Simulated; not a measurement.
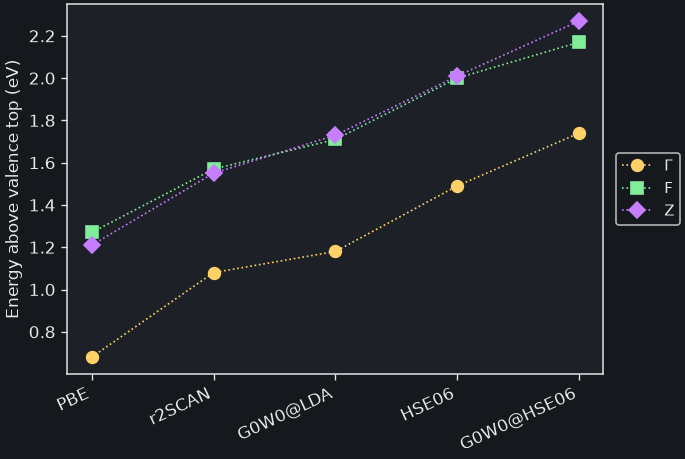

Lowest conduction level at each named k point, counted from the valence-band top at Γ, by several methods on one cell of InGaP2, space group R3m (No. 160), 4 atoms in the primitive cell, relaxed with r2SCAN; a = 4.015 Å, c = 19.755 Å (hexagonal axes). All runs are without spin-orbit coupling and carry no moments. In reduced coordinates of the cell that was run, F is (0.5, 0.5, 0) and Z is (0.5, 0.5, 0.5).

How do the methods rank at Γ?

Answer. From low to high: PBE 0.68, r2SCAN 1.08, G0W0@LDA 1.18, HSE06 1.49, G0W0@HSE06 1.74 eV. Too close to rank are r2SCAN against G0W0@LDA (different meshes and cutoffs).

Do the methods agree on which of these conduction levels is lowest?

Answer. Yes: all put it at Γ.

| method | program | Γ (eV) | F (eV) | Z (eV) |
| --- | --- | --- | --- | --- |
| PBE | unnamed code | 0.68 | 1.27 | 1.21 |
| r2SCAN | unnamed code | 1.08 | 1.57 | 1.55 |
| G0W0@LDA | unnamed code | 1.18 | 1.71 | 1.73 |
| HSE06 | unnamed code | 1.49 | 2.00 | 2.01 |
| G0W0@HSE06 | unnamed code | 1.74 | 2.17 | 2.27 |

Settings. PBE: built-in PAW set, 8×8×8 k mesh, 420 eV cutoff, Fermi-Dirac smearing of 0.02 eV. r2SCAN: built-in PAW set, 8×8×8 k mesh, 500 eV cutoff, fixed occupations. G0W0@LDA: LDA, built-in PAW set, 4×4×4 k mesh, 420 eV cutoff, fixed occupations, G0W0 with empty bands 345, screening cutoff 140 eV and frequency treatment contour deformation. HSE06: built-in PAW set, 6×6×6 k mesh, 420 eV cutoff, fixed occupations. G0W0@HSE06: HSE06, built-in PAW set, 4×4×4 k mesh, 420 eV cutoff, fixed occupations, G0W0 with empty bands 345, screening cutoff 140 eV and frequency treatment contour deformation.

These are five of the 8 methods that were run on this cell. Spin-orbit coupling is left out, which matters for In. The cell comes from a database of computed structures, and whether it is the stable form of this composition wasn't checked. r2SCAN, G0W0@LDA, HSE06 and G0W0@HSE06: the PAW data sets were made with another functional. LDA, GGA and most meta-GGA functionals understate gaps. G0W0@LDA and G0W0@HSE06: the filled d shell of Ga and In makes GW gaps converge slowly, so they lie under their value at the basis limit. G0W0@LDA: the k mesh is coarse, so the values aren't converged. G0W0@LDA: the GW screening of so narrow a gap isn't settled on this k mesh. HSE06: the k mesh is thin for exact exchange. G0W0@HSE06: the k mesh is coarse, so the values aren't converged, least of all with exact exchange. The GW values are at finite bands, cutoffs and mesh, short of the basis limit.

Run times: 5 timed runs behind this (inputs of 4 atoms) needed 24 s to 13 min of wall time each (median 3.2 min), on 2 to 4 threads of Arm Neoverse N1 or Arm Neoverse V1. Of these: PBE band structure, 24 s on 2 threads; r2SCAN single point, 47 s on 2 threads; HSE06 single point, 3.2 min on 4 threads. Launch command of the longest: `dft run input.yaml --threads 2 --pin off --max-ram 3686MiB --backend cpu --events-out ev --progress --plain --runs-dir out`. The times give a sense of scale, and aren't a controlled comparison. The hosts were shared with other jobs. The program was a development build.
